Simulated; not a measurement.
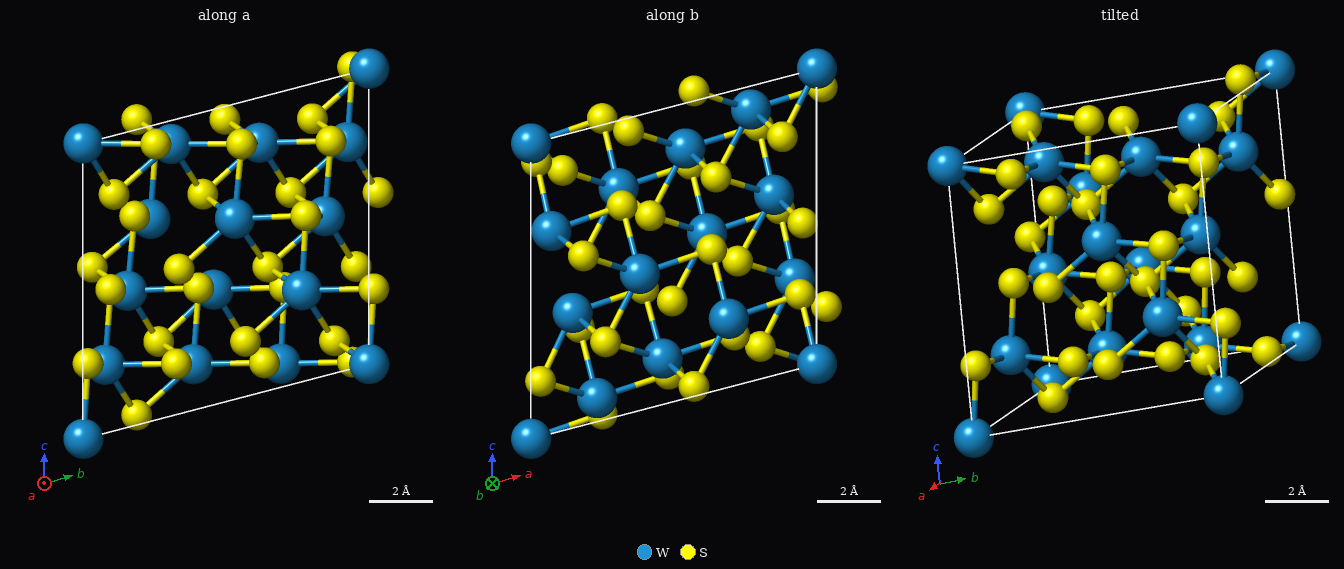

The crystal in a ball-and-stick representation, seen along the a axis, along the b axis and slightly off an axis. One simulation cell is outlined, and atoms on its boundary appear in each equivalent place.

Size of the cell: a = 9.995 Å, b = 9.995 Å, c = 9.995 Å, α = 70.19°, β = 70.19°, γ = 70.19°.

The composition is W13S25.

Q: To which lattice type does it belong?

A: Rhombohedral (trigonal R) lattice; the crystal system is trigonal.

Q: Describe the environment of the S atoms.

A: Three W in a trigonal pyramidal arrangement at about 2.4 Å.

Q: What is the topology of the bonding, in broad terms?

A: The contacts within bonding distance build W13S25 layers parallel to (111).

The model was built from a structure listed in the Materials Project, repeated into a supercell with a point defect put in. The atoms were relaxed in a fixed cell with the program, DFT PBE, scalar-relativistic, plane waves, PAW.

Cost: a run of the PBE relaxation behind this (38 atoms in its input) took 66 s of wall time on 4 threads of Intel Xeon 6975P-C (Granite Rapids), with a peak memory of 3.3 GiB. The host was shared, so the time is rough. The program was a development build.
